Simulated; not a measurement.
## HfN: 5 runs along one coordinate

System: HfN (2 atoms in the cell).
Method: DFT PBEsol, scalar-relativistic, plane waves, PAW, no spin polarisation.

The 5 runs differ only in the geometry, by a strain of the cell at fixed fractional positions. Against run 3, the strain is εxx = η and εyy = η. The structure derives from a Materials Project entry.

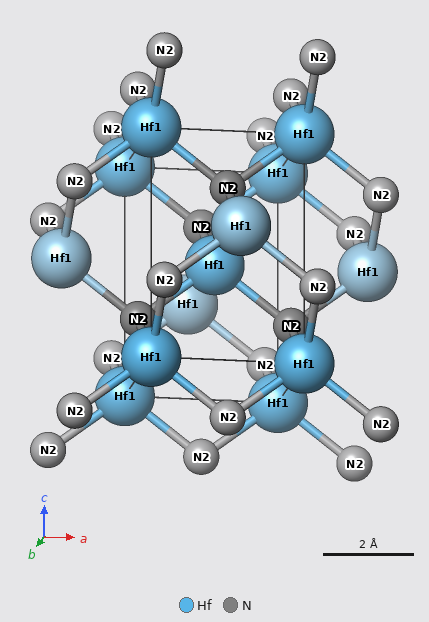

Figure 1. The structure of run 3 (ball-and-stick view of the cell 2 times as large as that of the calculation, set on its symmetry axes, seen at an oblique angle; neighbours outside the cell are drawn fainter; atoms are numbered from 1 in the order of the input). An atom can appear more than once, as a periodic image.

### Input of run 3
```yaml
crystal:
  lattice:
    - [0.0, 2.454822, 2.65120776]
    - [2.454822, 0.0, 2.65120776]
    - [2.454822, 2.454822, 0.0]
  atoms:
    - { symbol: Hf, position: [0.0, 0.0, 0.0] }
    - { symbol: "N", position: [0.75, 0.75, 0.75] }
basis:
  ecutwfc: 420
kpoints:
  mp_grid: { grid: [16, 16, 16] }
hamiltonian:
  xc: pbesol
scf:
  occupations: { method: gaussian, width: 0.15 }
output:
  forces: true
  stress: true
  eigenvalues: true
```

Command:
```bash
dft run input.yaml --threads 1 --pin off --max-ram 2560MiB --backend cpu --events-out ev --progress --plain --runs-dir out
```

Run 4 differs from it as follows:
```diff
-    - [0.0, 2.454822, 2.65120776]
-    - [2.454822, 0.0, 2.65120776]
-    - [2.454822, 2.454822, 0.0]
+    - [0.0, 2.55301488, 2.65120776]
+    - [2.55301488, 0.0, 2.65120776]
+    - [2.55301488, 2.55301488, 0.0]
```

### Results, with one run withheld

```csv
run,strain parameter η (%),"free energy per atom, from the lowest run given (meV)",pressure (GPa)
1,−8.0000,82.82,12.94
2,−4.0000,0.00,−4.78
3,0.0000,47.16,−17.15
4,4.0000,?,?
5,8.0000,430.99,−30.78
```

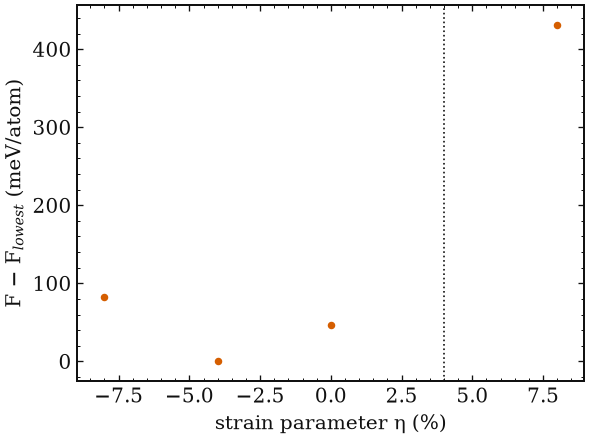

Figure 2. Free energy per atom of the runs given; the dotted line marks run 4.

Fit the runs given and predict run 4.

A quadratic polynomial in the coordinate, fitted to the 4 runs given, misses them by at most 7.30 meV per atom. With x = η + 1.0000, it reads F = 23.042 + 15.292 x + 3.3486 x² (meV per atom). At run 4 it gives 183.22 meV per atom, and the run itself gives 198.83. The fit has its minimum at η = −3.2833 %.

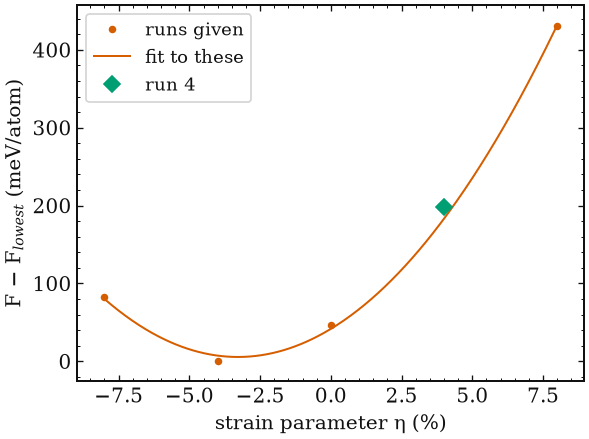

Figure 3. The fit and the withheld run.

### Output, shortened to warnings, some set-up lines, iterations and results (run 4)
```
Basis set: ecut = 420 eV, 661 PW (Γ), exchange–correlation on 50×50×50 points (8 copies of the dense FFT grid, shifted against one another)
Symmetry: 8 space group operations
k-points: 349 of 4096 (time reversal used)
Initial density: superposition of atomic densities (neutral atoms: chi_scale 0, normalization atom), corrected by the library's trained network
[...]
SCF iter   1: F=—  HF=-15979.069335 eV  |F-HF|=—  |Δ(HF+E_count)|=         —  Δρ=2.12e-2  dr2=1.90e-1  ethr=1.77e-3  ⟨swp⟩=4.0  Hψ=26620  notcnv=0
SCF iter   2: F=—  HF=-15979.028642 eV  |F-HF|=—  |Δ(HF+E_count)|=   4.07e-2  Δρ=3.72e-3  dr2=3.75e-3  ethr=6.13e-4  ⟨swp⟩=2.0  Hψ=10746  notcnv=0  defer=71
SCF iter   3: F=—  HF=-15979.028489 eV  |F-HF|=—  |Δ(HF+E_count)|=   1.53e-4  Δρ=2.23e-3  dr2=1.05e-3  ethr=1.21e-5  ⟨swp⟩=3.0  Hψ=11308  notcnv=0  defer=71
SCF iter   4: F=—  HF=-15979.028602 eV  |F-HF|=—  |Δ(HF+E_count)|=   1.12e-4  Δρ=7.51e-4  dr2=1.81e-4  ethr=3.38e-6  ⟨swp⟩=2.0  Hψ=11711  notcnv=0  defer=71
SCF iter   5: F=—  HF=-15979.028408 eV  |F-HF|=—  |Δ(HF+E_count)|=   1.93e-4  Δρ=2.44e-4  dr2=2.22e-5  ethr=5.83e-7  ⟨swp⟩=2.0  Hψ=12180  notcnv=0  defer=71
SCF iter   6: F=—  HF=-15979.028416 eV  |F-HF|=—  |Δ(HF+E_count)|=   7.81e-6  Δρ=1.13e-4  dr2=3.92e-6  ethr=7.17e-8  ⟨swp⟩=2.0  Hψ=11692  notcnv=0  defer=71
SCF iter   7: F=—  HF=-15979.028415 eV  |F-HF|=—  |Δ(HF+E_count)|=   5.84e-7  Δρ=2.71e-5  dr2=2.33e-7  ethr=1.27e-8  ⟨swp⟩=2.0  Hψ=10932  notcnv=0  defer=71
SCF iter   8: F=-15979.028415 eV  HF=-15979.028415 eV  |F-HF|=2.97e-9  |Δ(HF+E_count)|=   3.42e-8  Δρ=4.78e-6  dr2=6.93e-9  ethr=3.23e-10  ⟨swp⟩=5.2  Hψ=25870  notcnv=0
SCF 1 converged in 8 iterations: F = -15979.028415 eV  dr2 = 6.93e-9
SCF converged after 8 iterations
Free energy (F): -15979.028415 eV
Harris-Foulkes:  -15979.028415 eV  (|F-HF|=2.97e-9)
Internal energy: -15979.019286 eV  (E = F + TS)
E sigma→0 (E₀):  -15979.023851 eV
Entropy (-TS):   -0.009130 eV (-4.565 meV/atom)
Fermi energy:    14.820924 eV
--- Per-component energies (eV) ---
  E_band       = -95.210213
  E_kinetic    = 542.911536
  E_local      = -6052.781071  (includes V_loc(G=0)·N_el)
  E_nonlocal   = -1193.779479
  E_hartree    = 2770.036849
  E_xc         = -353.564665
  E_vxc        = -337.231034  (∫ρ·V_xc dr)
  E_paw        = -6927.176614  (= ΣΔE_a)
  E_vpaw       = 1405.593833  (= ΣTr[D̂ρ^β])
  E_aug_tail   = 0.000088  (compensation charges beyond the density's cutoff)
  E_ewald      = -4765.945119
  E_core_change = 1.279190  (= ΣΔE_core)
  E_smearing   = -0.009130  (= −TS)
  E_closure    = 0.000000  (closes the sum)
  Σ components = -15979.028415   (vs F -15979.028415, Δ=0.00e0)
--- Forces (eV/Å), atoms counted from 1 ---
  atom   1  Hf    -0.00000000     0.00000000     0.00000000
  atom   2  N      0.00000000    -0.00000000    -0.00000000
  max |Σ_I F_I| component: 1.11e-16 eV/Å
--- Stress (GPa, compression-positive) ---
      -23.586416       0.000000       0.000000
        0.000000     -23.586416       0.000000
        0.000000       0.000000     -29.289835
  P = ⅓ Tr σ = -25.4876 GPa (-254.876 kbar)
```

Notes: Spin–orbit coupling is left out, which matters for Hf. The cell holds an odd number of electrons but the run has no spin polarisation.

Timing: 5 timed runs behind this (PBEsol single point; inputs of 2 atoms) took 9.2 to 21 s of wall time each (median 16 s), on one thread of Intel Xeon at 2.7 GHz. The hosts were shared, so the times are rough. The program was a development build.
